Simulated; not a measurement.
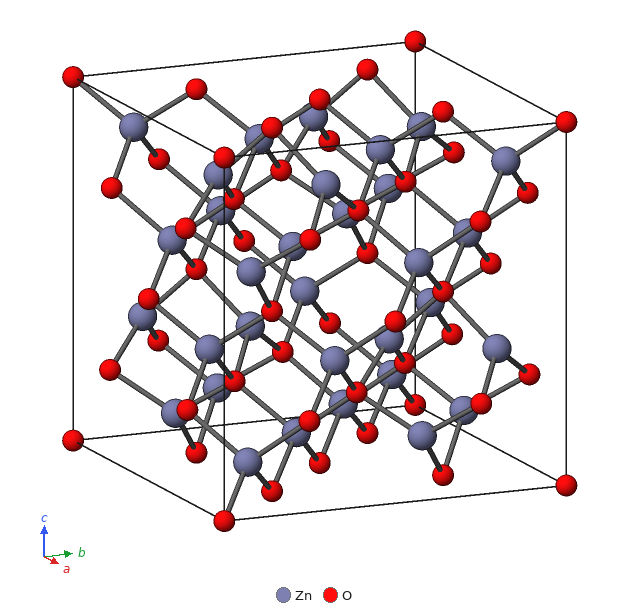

View slightly off an axis, drawn as a ball-and-stick model. The lines enclose the conventional unit cell; boundary atoms appear with their images.

The bonds drawn are O–Zn up to 2.43 Å (cut-off distances).

The composition is Zn$_{8}$O$_{7}$.

What are the neighbours of O?

Answer. Each O has four Zn in a distorted tetrahedral arrangement.

Does the bonding give isolated units, chains, sheets or a framework?

Answer. The bonds build a three-dimensional framework.

It goes back to a structure as deposited in the Crystallography Open Database. Later steps of the study changed the cell or its atoms. It was run through an electronic-structure code as a DFT input.

Time and hardware: the PBEsol path search behind this (15 atoms in its input) needed 2.9 min on 4 threads (processor not recorded). The program was a development build.
